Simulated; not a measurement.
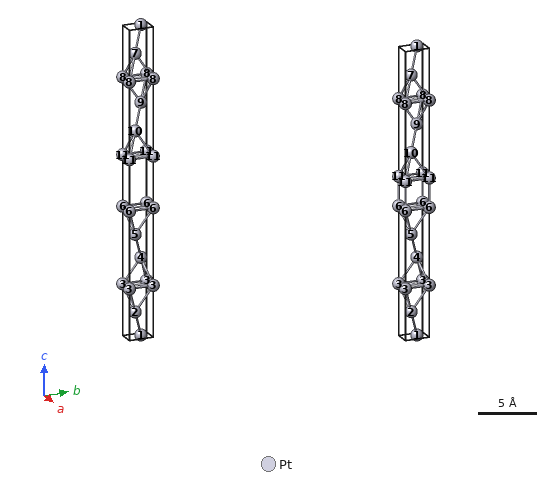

Two geometries of an interface cell of composition Pt, drawn at one scale. One is the start of a relaxation, the other its converged end. A ball-and-stick model of the cell of the calculation, seen slightly off an axis.

These are results of DFT PBE, scalar-relativistic, plane waves, PAW, not measurements. Set-up: plane-wave cutoff 420 eV; k-point mesh 15 × 15 × 2; occupations gaussian; smearing width 0.1 eV; no spin polarisation; cell relaxed at fixed a, b, alpha, beta, gamma; force threshold 0.02 eV/Å; at most 60 steps.

Question: Which of the two is the end point?

Answer: The right one is the relaxed one. Case: symmetric tilt boundary Sigma 3 (1 1 1), mirror on the next plane, shift [0, 0]. After 7 accepted moves (9 points after the start) the energy has fallen by 1.031 eV per cell of the calculation. Largest force component: 0.23 eV/Å at the start, 0.0068 eV/Å at the end. Pressure: −2.42 GPa at the start and −1.78 GPa at the end. The line search rejected the trial step at point 5 of the run, counted from 0. At 1 point the geometry stayed and the basis and grid were re-selected for the new cell (energy shift of 5.5 meV per cell of the calculation at most each time). The largest moves relative to the cell, 0.83 Å, are those of Pt6 and Pt11. Pt6 goes along +c. The drawn cell changes as follows: a = b unchanged at 2.807 Å, c 27.506 → 25.612 Å (−6.9 %); the volume changes by −6.9 %. Among the contacts that change: Pt6–Pt11 4.580 → 2.605 Å, Pt1–Pt2 2.809 → 2.829 Å, Pt10–Pt11 2.807 → 2.822 Å. New near contacts form: Pt6–Pt11 (4.58 → 2.60 Å). The run took 5.8 min on 2 threads of Intel(R) Xeon(R) 6975P-C (Granite Rapids), with other jobs on the host, peak memory 1.2 GiB.
